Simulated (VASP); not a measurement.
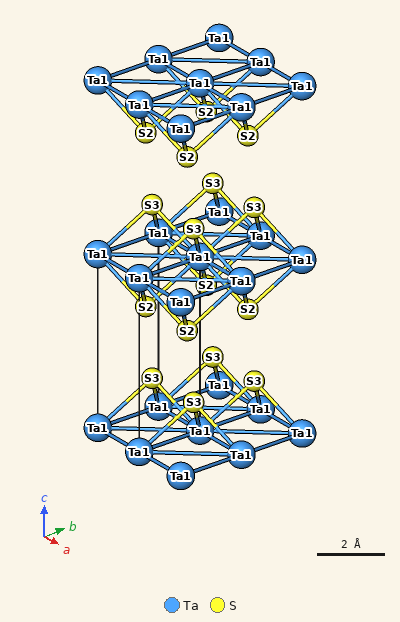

Fig. 1: The structure as given in the input (ball-and-stick view of the cell of the calculation, repeated 2 × 2 × 2, seen slightly off an axis; atoms are numbered from 1 in the order of the input). Near neighbours in the crystal (not all of them lie inside the picture): Ta has 6 S at 2.25 Å and 6 Ta at 3.11 Å; S has 3 Ta at 2.25 Å.

Band-structure run, with input and output: TaS$_{2}$

System: TaS$_{2}$ (P-3m1, 3 atoms in the cell).
Method: Kohn-Sham DFT of a periodic cell, PBE with MBD, DFT+U, VASP PAW PBE potentials, materialsproject (VASP 6.6.1).

The structure derives from an entry of the Crystallography Open Database. The run did not end well. The geometry was changed: volume scaled by 0.8.

### OSZICAR
```
N       E                     dE             d eps       ncg     rms          rms(c)
DAV:   1     0.163231424447E+03    0.16323E+03   -0.11783E+04  3024   0.120E+03
DAV:   2    -0.145098749915E+02   -0.17774E+03   -0.17372E+03  3828   0.313E+02
DAV:   3    -0.209209366661E+02   -0.64111E+01   -0.63435E+01  3858   0.562E+01
DAV:   4    -0.209876185426E+02   -0.66682E-01   -0.66616E-01  3994   0.622E+00
DAV:   5    -0.209885036045E+02   -0.88506E-03   -0.88499E-03  3828   0.712E-01    0.333E+01
DAV:   6    -0.198850009429E+02    0.11035E+01   -0.27184E+00  3516   0.113E+01    0.173E+01
DAV:   7    -0.197540062044E+02    0.13099E+00   -0.76483E-01  3286   0.535E+00    0.395E+00
DAV:   8    -0.197550176038E+02   -0.10114E-02   -0.10794E-01  3362   0.200E+00    0.174E+00
DAV:   9    -0.197509843779E+02    0.40332E-02   -0.10883E-02  3820   0.696E-01    0.661E-01
DAV:  10    -0.197506856077E+02    0.29877E-03   -0.27680E-03  3416   0.308E-01    0.197E-01
DAV:  11    -0.197507123763E+02   -0.26769E-04   -0.10984E-04  3718   0.795E-02    0.193E-02
DAV:  12    -0.197507137015E+02   -0.13252E-05   -0.95869E-06  3692   0.213E-02    0.191E-02
DAV:  13    -0.197507147565E+02   -0.10550E-05   -0.14430E-06  3302   0.827E-03    0.342E-03
DAV:  14    -0.197507147822E+02   -0.25723E-07   -0.13077E-07  1854   0.248E-03
```

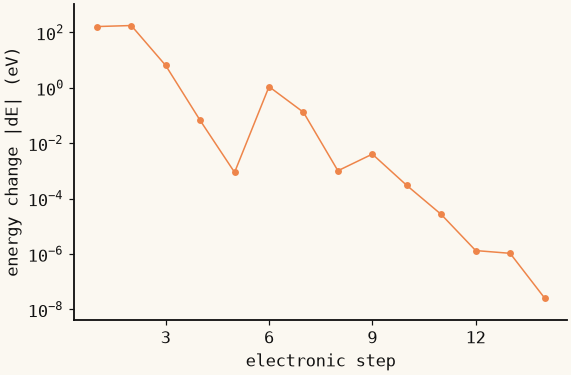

Fig. 2: Convergence of the self-consistent field: energy change |dE| against the electronic step. It takes 14 electronic steps. The density is held fixed in the first few steps, and dE rises again when its update begins.

The run was set up as follows.

### INCAR
```
ENCUT = 520.000000
SIGMA = 0.100000
EDIFF = 1.00e-06
ALGO = Normal
GGA = PE
PREC = Accurate
ISIF = 2
ISMEAR = -1
ISYM = 1
LDAUPRINT = 1
LDAUTYPE = 2
LMAXMIX = 4
NBANDS = 18
NELM = 60
IVDW = 202
LASPH = .FALSE.
LCHARG = .TRUE.
LWAVE = .FALSE.
LREAL = .FALSE.
LDAU = .TRUE.
LDAUL = 2 -1
LDAUU = 1.000 0.000
LDAUJ = 0.000 0.000
```

### KPOINTS
```
KPOINTS created by Atomic Simulation Environment
0
Gamma
11 11 6
0 0 0
```

### POSCAR
```
Ta S 
 1.0000000000000000
     3.1098645199999999    0.0000000000000000    0.0000000000000000
    -1.5549322599999993    2.6932216766478998    0.0000000000000000
     0.0000000000000000    0.0000000000000000    5.4399421099999996
 Ta  S  
   1   2
Cartesian
  0.0000000000000000  0.0000000000000000  0.0000000000000000
  1.5549322601554931  0.8977405587928593  4.0799565824999995
 -0.0000000001554928  1.7954811178550405  1.3599855274999999
```

Run as:
```bash
python run.py
```

### What the run reported

- outcome: ended with an error
- space group (tolerance 0.01 Å): P-3m1 (164)
- hardware: 1 thread of AMD EPYC (Zen 3), 200 GiB of memory available, shared host
- wall time: 97 s

### Diagnosis

Settings chosen away from the usual ones: ISYM set to 1; k set to [11, 11, 6]; LASPH set to false. The run ended with an error. Further notes kept with the run: Error(vdw_tsscs_range_separated_k): d_lr(pp)<=0 ---->  I REFUSE TO CONTINUE WITH THIS SICK JOB ... BYE!!! <----.
